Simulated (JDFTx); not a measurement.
**LiCl: 7 runs along one coordinate**

System: LiCl (Fm-3m, 2 atoms in the cell).
Method: Kohn-Sham DFT of a periodic cell, PBE, PseudoDojo-SR-PBE-0.5-standard, no spin polarisation (JDFTx 1.7.0 (patched build)).

The 7 runs differ only in the geometry, by an even scaling of the cell at fixed fractional positions. The structure derives from an entry of the Crystallography Open Database.

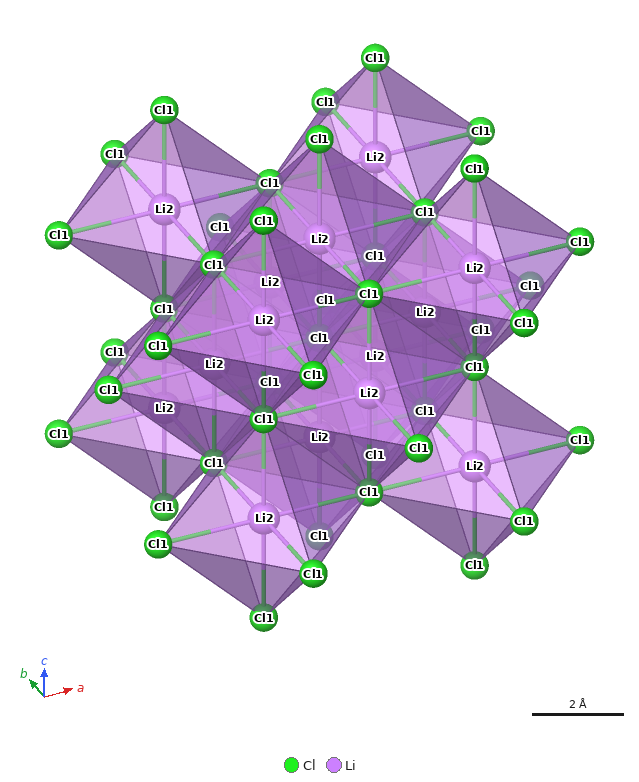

Figure 1. The structure of run 4 (polyhedral view of the cell 4 times as large as that of the calculation, set on its symmetry axes, seen at an oblique angle; polyhedra are completed across the faces of the cell; atoms are numbered from 1 in the order of the input).

## Input of run 4
```
lattice \
    0.0000000000     4.8467128727     4.8467128727 \
    4.8467128727     0.0000000000     4.8467128727 \
    4.8467128727     4.8467128727     0.0000000000
coords-type Lattice
ion Cl     0.5000000000     0.5000000000     0.5000000000 1
ion Li     0.0000000000     0.0000000000     0.0000000000 1

ion-species pseudo/Cl.upf
ion-species pseudo/Li.upf
elec-cutoff 37
elec-ex-corr gga-PBE
kpoint-folding 9 9 9
elec-smearing Fermi 0.0018374661
elec-n-bands 10
electronic-SCF nIterations 100 energyDiffThreshold 1e-08
electronic-minimize nIterations 30 energyDiffThreshold 1e-7
forces-output-coords Cartesian

dump-name run.$VAR
dump End Ecomponents EigStats BandEigs Kpoints Forces Stress
```

Command:
```bash
jdftx -c 1 -i LiCl.in -o LiCl.out
```

Lattice vectors (Å) and fractional positions of run 4:
```
   0.000000    2.564770    2.564770
   2.564770    0.000000    2.564770
   2.564770    2.564770    0.000000
Cl  0.500000  0.500000  0.500000
Li  0.000000  0.000000  0.000000
```

Run 2 differs from it as follows:
```diff
-    0.0000000000     4.8467128727     4.8467128727 \
-    4.8467128727     0.0000000000     4.8467128727 \
-    4.8467128727     4.8467128727     0.0000000000
+    0.0000000000     4.7812087230     4.7812087230 \
+    4.7812087230     0.0000000000     4.7812087230 \
+    4.7812087230     4.7812087230     0.0000000000
```

## Results, with one run withheld

| run | volume per atom (Å³) | free energy per atom, from the lowest run given (meV) | pressure (GPa) | gap on the mesh (eV) |
| --- | --- | --- | --- | --- |
| 1 | 15.859 | 9.69 | 2.74 | 6.70 |
| 2 | 16.196 | ? | ? | ? |
| 3 | 16.534 | 1.70 | 1.09 | 6.45 |
| 4 | 16.871 | 0.15 | 0.38 | 6.33 |
| 5 | 17.209 | 0.00 | −0.25 | 6.22 |
| 6 | 17.546 | 1.12 | −0.82 | 6.11 |
| 7 | 17.883 | 3.38 | −1.34 | 6.01 |

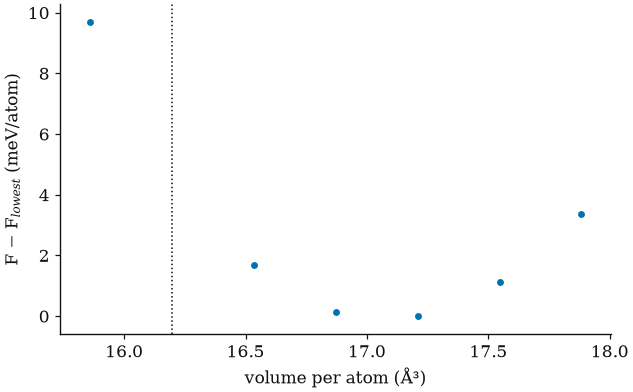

Figure 2. Free energy per atom of the runs given; the dotted line marks run 2.

What should run 2 give?

A cubic polynomial in V^(−2/3) (the Birch–Murnaghan form), fitted to the 6 runs given, misses them by under 0.01 meV per atom. With x = V^(−2/3) − 0.15148 Å⁻², it reads F = −0.024373 + 226.37 x + 1.6766e+05 x² + 1.867e+05 x³ (meV per atom). At run 2 it gives 4.83 meV per atom, and the run itself gives 4.83. The slope of the fit gives a pressure −dF/dV of 1.88 GPa there, and the run prints 1.87 GPa. The fit has its minimum at 17.076 Å³ per atom, where V d²F/dV² gives 31.7 GPa: the bulk modulus at this level, since symmetry fixes the shape and the positions. The gap on the mesh goes, without turning, from 6.70 eV in run 1 to 6.01 eV in run 7; run 2 has 6.57 eV. These are gaps of this functional on this mesh, which can miss the band edges; they aren't the measured gap.

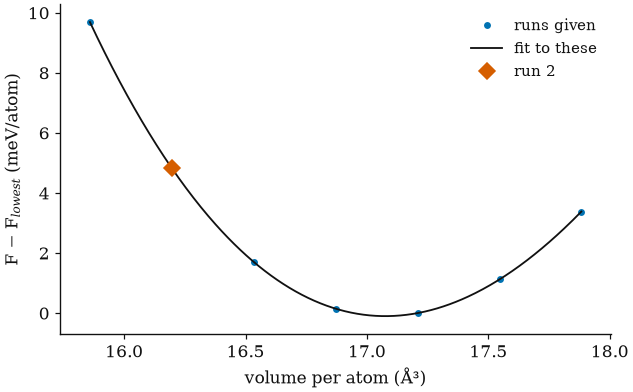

Figure 3. The fit and the withheld run.

## Some lines of the output (run 2)
```
[...]
unit cell volume = 218.596
     Etot =      -22.3744855229595956
        F =      -22.3744855229595956
	HOMO-LUMO gap: +0.241431
	Optical gap  : +0.241431 at state 0 ( [ +0.000000 +0.000000 +0.000000 ] spin 0 )
```

Notes: Points of doubt noted for this run: empty levels loose.

Cost: 7 timed runs behind this (PBE equation of state; inputs of 2 atoms) took 28 to 31 s of wall time each (median 31 s), on one thread of Arm Neoverse V2. The hosts were shared, so the times are rough.
